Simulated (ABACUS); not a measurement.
# Run report: Rb, geometry relaxation (part 2 of 2)

Rb (1 atom in the cell); Kohn-Sham DFT of a periodic cell, PBE, unnamed-code NC PBE, no spin polarisation (ABACUS 3.10.1); cutoff 1360.57 eV, 6×6×6 k-mesh, fermi-dirac of 0.05 eV. The structure derives from an entry of the Crystallography Open Database.

Geometry of the input (Å; fractional positions):
```
-2.8025  2.8025  2.8025
2.8025  -2.8025  2.8025
2.8025  2.8025  -2.8025
Rb 0.0000  0.0000  0.0000
```

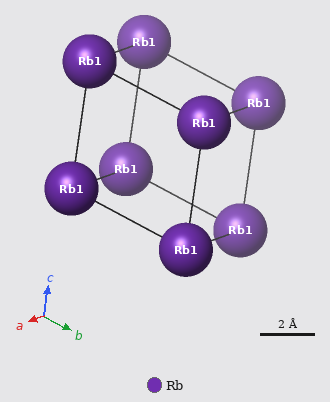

**Figure 1.** The geometry at step 1 of the log (spheres-only view of the cell of the calculation, seen slightly off an axis; atoms are numbered from 1 in the order of the input).

What the program printed, continued
```
----------------------------------------------------------
 E_KohnSham     -53.9879611295       -734.5438947636
 E_Harris       -54.1799992223       -737.1567070593
 E_Fermi        0.1896914781         2.5808849641
----------------------------------------------------------

 LCAO ALGORITHM --------------- ION=   1  ELEC=   2--------------------------------

 Density error is 0.00677931332973
----------------------------------------------------------
     Energy           Rydberg                 eV
----------------------------------------------------------
 E_KohnSham     -53.9881167545       -734.5460121502
 E_Harris       -54.0306797542       -735.1251114710
 E_Fermi        0.1873467316         2.5489830520
----------------------------------------------------------

 LCAO ALGORITHM --------------- ION=   1  ELEC=   3--------------------------------

 Density error is 0.00371274298781
----------------------------------------------------------
     Energy           Rydberg                 eV
----------------------------------------------------------
 E_KohnSham     -53.9881242600       -734.5461142676
 E_Harris       -54.0068443443       -734.8008140811
 E_Fermi        0.1864328124         2.5365485434
----------------------------------------------------------

 LCAO ALGORITHM --------------- ION=   1  ELEC=   4--------------------------------

 Density error is 0.000136437687412
----------------------------------------------------------
     Energy           Rydberg                 eV
----------------------------------------------------------
 E_KohnSham     -53.9881252422       -734.5461276313
 E_Harris       -53.9881962907       -734.5470942953
 E_Fermi        0.1855283958         2.5242433230
----------------------------------------------------------

 LCAO ALGORITHM --------------- ION=   1  ELEC=   5--------------------------------

 Density error is 9.75684850597e-06
----------------------------------------------------------
     Energy           Rydberg                 eV
----------------------------------------------------------
 E_KohnSham     -53.9881252437       -734.5461276516
 E_Harris       -53.9881550138       -734.5465326947
 E_Fermi        0.1855279686         2.5242375114
----------------------------------------------------------

 LCAO ALGORITHM --------------- ION=   1  ELEC=   6--------------------------------

 Density error is 1.98037040444e-06
----------------------------------------------------------
     Energy           Rydberg                 eV
----------------------------------------------------------
 E_KohnSham     -53.9881252437       -734.5461276519
 E_Harris       -53.9881054699       -734.5458586162
 E_Fermi        0.1855278379         2.5242357330
----------------------------------------------------------

 LCAO ALGORITHM --------------- ION=   1  ELEC=   7--------------------------------

 Density error is 4.50806853901e-07
----------------------------------------------------------
     Energy           Rydberg                 eV
----------------------------------------------------------
 E_KohnSham     -53.9881252437       -734.5461276522
 E_Harris       -53.9881298242       -734.5461899728
 E_Fermi        0.1855283994         2.5242433722
----------------------------------------------------------

 LCAO ALGORITHM --------------- ION=   1  ELEC=   8--------------------------------

 Density error is 2.03179636788e-08
----------------------------------------------------------
     Energy           Rydberg                 eV
----------------------------------------------------------
 E_KohnSham     -53.9881252437       -734.5461276520
 E_KS(sigma->0) -53.9875224724       -734.5379265273
 E_Harris       -53.9881250727       -734.5461253258
 E_band         -8.4338234173        -114.7480544016
 E_one_elec     -25.4685873578       -346.5179080763
 E_Hartree      13.6919617849        186.2886970727
 E_xc           -13.8935426582       -189.0313455570
 E_Ewald        -28.3167514700       -385.2691688421
 E_entropy(-TS) -0.0012055427        -0.0164022493
 E_descf        0.0000000000         0.0000000000
 E_exx          0.0000000000         0.0000000000
 E_Fermi        0.1855282925         2.5242419181
----------------------------------------------------------

 charge density convergence is achieved
 final etot is -734.54612765 eV
 EFERMI = 2.5242419181 eV

 STATE ENERGY(eV) AND OCCUPATIONS    NSPIN == 1
 1/16 kpoint (Cartesian) = 0.0000 0.0000 0.0000 (2381 pws)
       1       -26.4923     0.00925926
       2       -10.5238     0.00925926
       3       -10.5238     0.00925926
       4       -10.5238     0.00925926
       5       0.294930     0.00925926
       6        7.17541    3.69016e-43
       7        7.17541    3.69016e-43
       8        7.17541    3.69016e-43
       9        8.26135    1.36368e-52

 2/16 kpoint (Cartesian) = 0.030255 -0.030255 0.0000 (2374 pws)
       1       -26.4907       0.111111
       2       -10.5567       0.111111
       3       -10.5344       0.111111
       4       -10.5239       0.111111
       5       0.644214       0.111111
       6        7.02446    9.06490e-41
       7        7.15759    6.32368e-42
       8        7.56621    1.78548e-45
       9        8.12151    2.68214e-50

 3/16 kpoint (Cartesian) = 0.060510 -0.060510 0.0000 (2357 pws)
       1       -26.4876       0.111111
       2       -10.6206       0.111111
       3       -10.5554       0.111111
       4       -10.5240       0.111111
       5        1.61499       0.111111
       6        6.73426    3.00601e-38
       7        7.12699    1.16628e-41
       8        7.89698    2.39194e-48
       9        8.34122    3.31198e-52

 4/16 kpoint (Cartesian) = 0.090765 0.090765 0.18153 (2392 pws)
       1       -26.4860      0.0555556
       2       -10.6511      0.0555556
       3       -10.5659      0.0555556
       4       -10.5240      0.0555556
       5        2.61079     0.00835907
       6        6.59471    2.44973e-37
       7        7.48374    4.64587e-45
       8        8.37275    8.81407e-53
       9        8.87404    3.90037e-57

 5/16 kpoint (Cartesian) = 0.060510 -0.030255 -0.030255 (2360 pws)
       1       -26.4884       0.222222
       2       -10.6001       0.222222
       3       -10.5478       0.222222
       4       -10.5313       0.222222
       5        1.30611       0.222222
       6        6.89395    2.46594e-39
       7        6.96102    6.44743e-40
       8        8.03309    3.14414e-49
       9        8.20309    1.04937e-50

 6/16 kpoint (Cartesian) = 0.090765 0.12102 0.15127 (2385 pws)
       1       -26.4860       0.444444
       2       -10.6353       0.444444
       3       -10.5727       0.444444
       4       -10.5339       0.444444
       5        2.54051       0.186376
       6        6.69714    2.52640e-37
       7        7.18316    1.51679e-41
       8        7.67397    8.27565e-46
       9        8.30199    2.90373e-51

[... levels at 10 further k points ...]

 correction force for each atom along direction 1 is 2.44437e-14
 correction force for each atom along direction 2 is 7.49059e-15
 correction force for each atom along direction 3 is 2.13943e-14
------------------------------------------------------------------------------------------
 TOTAL-FORCE (eV/Angstrom)
------------------------------------------------------------------------------------------
                       Rb1         0.0000000000         0.0000000000         0.0000000000
------------------------------------------------------------------------------------------

----------------------------------------------------------------
 TOTAL-STRESS (KBAR)
----------------------------------------------------------------
         0.0722847674        -0.0000000000        -0.0000000000
         0.0000000000         0.0722847674         0.0000000000
        -0.0000000000        -0.0000000000         0.0722847674
----------------------------------------------------------------
 TOTAL-PRESSURE: 0.072285 KBAR

 --------------------------------------------
 !FINAL_ETOT_IS -734.5461276519619105 eV
 --------------------------------------------
```

File opt.log
```
       Step          Energy          fmax
LBFGS:    0     -734.543320        0.110299
LBFGS:    1     -734.543824        0.100266
LBFGS:    2     -734.546128        0.003771
```

Standard output
```
ABACUS v3.10.1

               Atomic-orbital Based Ab-initio Computation at UStc

%%%%%%%%%%%%%%%%%%%%%%%%%%%%%%%%%%%%%%%%%%%%%%%%%%%%%%%%%%%%%%%%%%%%%%%%%%%%%%%%%%%%%%%%%%%%%%%%%%%%%%%%%
 Warning: the number of valence electrons in pseudopotential > 1 for Rb: [Kr] 5s1
 Pseudopotentials with additional electrons can yield (more) accurate outcomes, but may be less efficient.
 If you're confident that your chosen pseudopotential is appropriate, you can safely ignore this warning.
%%%%%%%%%%%%%%%%%%%%%%%%%%%%%%%%%%%%%%%%%%%%%%%%%%%%%%%%%%%%%%%%%%%%%%%%%%%%%%%%%%%%%%%%%%%%%%%%%%%%%%%%%

 UNIFORM GRID DIM        : 60 * 60 * 60
 UNIFORM GRID DIM(BIG)   : 20 * 20 * 20
 ---------------------------------------------------------
 Self-consistent calculations for electrons
 ---------------------------------------------------------
 SPIN    KPOINTS         PROCESSORS  THREADS     NBASE
 1       16              4           4           14
 ---------------------------------------------------------
 Use Systematically Improvable Atomic bases
 ---------------------------------------------------------
 ELEMENT ORBITALS        NBASE       NATOM       XC
 Rb      3s2p1d-10au     14          1
 ---------------------------------------------------------
 Initial plane wave basis and FFT box
 ---------------------------------------------------------
 -------------------------------------------
 SELF-CONSISTENT :
 -------------------------------------------
 START CHARGE      : atomic
 ITER       ETOT/eV          EDIFF/eV         DRHO
 GE1     -7.34543895e+02   0.00000000e+00   1.3658e-02
 GE2     -7.34546012e+02  -2.11738665e-03   6.7793e-03
 GE3     -7.34546114e+02  -1.02117366e-04   3.7127e-03
 GE4     -7.34546128e+02  -1.33637342e-05   1.3644e-04
 GE5     -7.34546128e+02  -2.02863282e-08   9.7568e-06
 GE6     -7.34546128e+02  -2.82578975e-10   1.9804e-06
 GE7     -7.34546128e+02  -2.93793194e-10   4.5081e-07
 GE8     -7.34546128e+02   2.09396531e-10   2.0318e-08
----------------------------------------------------------------
 TOTAL-STRESS (KBAR)
----------------------------------------------------------------
         0.0722847674        -0.0000000000        -0.0000000000
         0.0000000000         0.0722847674         0.0000000000
        -0.0000000000        -0.0000000000         0.0722847674
----------------------------------------------------------------
 TOTAL-PRESSURE: 0.072285 KBAR
```

File mulliken.txt
```
 0
CALCULATE THE MULLIkEN ANALYSIS FOR EACH ATOM
 Total charge:	9
Decomposed Mulliken populations
0                             Zeta of Rb              Spin 1
s                                      0              2.0001
s                                      1              0.9522
s                                      2              0.0028
SUM OVER M+Zeta                                       2.9551

pz                                     0              1.9997
px                                     0              1.9986
py                                     0              1.9994
SUM OVER M                                            5.9977
pz                                     1              0.0040
px                                     1              0.0113
py                                     1              0.0047
SUM OVER M                                            0.0201
SUM OVER M+Zeta                                       6.0177

dz^2                                   0              0.0050
dxz                                    0              0.0042
dyz                                    0              0.0008
dx^2-y^2                               0              0.0046
dxy                                    0              0.0127
SUM OVER M                                            0.0272
SUM OVER M+Zeta                                       0.0272

SUM OVER M+Zeta+L                                     9.0000

Total Charge on atom:                 Rb              9.0000
```

Trajectory as extended XYZ (Å, eV, eV/Å), 3 frames, from step=0 to step=2
```
1
Lattice="-2.8025 2.8025 2.8025 2.8025 -2.8025 2.8025 2.8025 2.8025 -2.8025" Properties=species:S:1:pos:R:3:forces:R:3 step=0 energy=-734.54332 pressure_GPa=-0.20
Rb    0.0000    0.0000    0.0000    0.0000   0.0000   0.0000
1
Lattice="-2.7981 2.7981 2.7981 2.7981 -2.7981 2.7981 2.7981 2.7981 -2.7981" Properties=species:S:1:pos:R:3:forces:R:3 step=1 energy=-734.54382 pressure_GPa=-0.18
Rb    0.0000    0.0000    0.0000    0.0000   0.0000   0.0000
1
Lattice="-2.7544 2.7544 2.7544 2.7544 -2.7544 2.7544 2.7544 2.7544 -2.7544" Properties=species:S:1:pos:R:3:forces:R:3 step=2 energy=-734.54613 pressure_GPa=0.01
Rb    0.0000    0.0000    0.0000    0.0000   0.0000   0.0000
```

Summary

- outcome: converged
- space group (tolerance 0.01 Å): Im-3m (229)
- electrons treated: 9
- free energy: −734.5461 eV
- Fermi energy: 2.524 eV
- gap on the k-point mesh: none (metallic)
- pressure: 0.01 GPa
- final volume: 83.58 Å³
- largest force (length of the vector) at the end: under 0.001 eV/Å
- final cell: a = 4.771 Å, b = 4.771 Å, c = 4.771 Å, α = 109.47°, β = 109.47°, γ = 109.47°
- hardware: 4 threads of AMD EPYC (Zen 5), 16 GiB of memory available, shared host

Points of doubt noted for this run: home made orbitals.
